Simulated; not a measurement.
Input structure:

```cif
data_structure
_symmetry_space_group_name_H-M 'P 1'
_symmetry_Int_Tables_number 1
_cell_length_a 4.1756
_cell_length_b 4.1756
_cell_length_c 4.1756
_cell_angle_alpha 90.000
_cell_angle_beta 90.000
_cell_angle_gamma 90.000
_cell_volume 72.80
loop_
_atom_site_label
_atom_site_type_symbol
_atom_site_fract_x
_atom_site_fract_y
_atom_site_fract_z
_atom_site_occupancy
Ta1 Ta 0.00000 0.00000 0.00000 1
Ta2 Ta 0.00000 0.50000 0.50000 1
Ta3 Ta 0.50000 0.00000 0.50000 1
Ta4 Ta 0.50000 0.50000 0.00000 1
```

### Say what kind of structure these coordinates give.

The element is tantalum. The structure has Fm-3m (No. 225) symmetry and a face-centred cubic lattice. Type of structure: face-centred cubic (Cu type). The cell holds four atoms. Each Ta has twelve Ta in a cuboctahedral arrangement at 2.95 Å. The bonds build a three-dimensional framework.

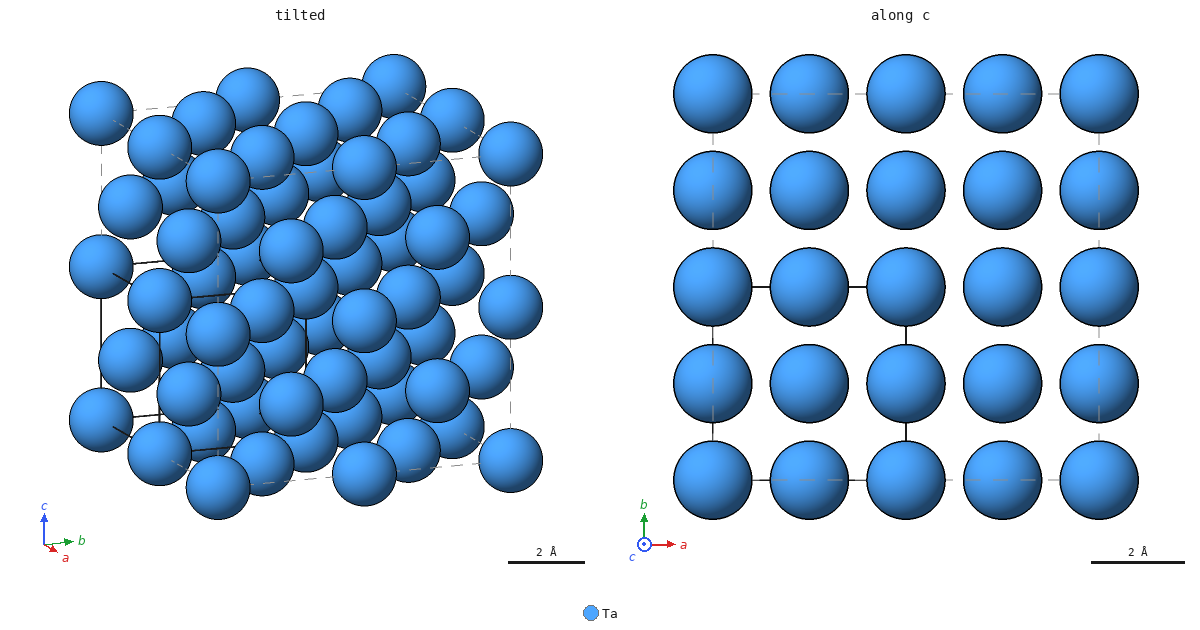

Structure drawing (spheres-only), viewed slightly off an axis and along the c axis. A block of 2×2×2 cells is shown, with one conventional unit cell in solid outline. Colours: tantalum blue.

The cell started as a structure as deposited in the Crystallography Open Database. Earlier steps of the study, as a rule a relaxation of our own, may have changed the cell and positions, so they can lie some per cent off the listed ones. The program was used for an electronic-structure calculation on it.

Time and hardware: a run of the PBEsol single point behind this took 8.5 s of wall time on 2 threads of AMD EPYC 7571, with a peak memory of 0.38 GiB. The command was `dft run input.yaml --threads 2 --pin off --max-ram 5120MiB --backend cpu --events-out ev --progress --plain --runs-dir out`. The host was shared, and the program was a development build.
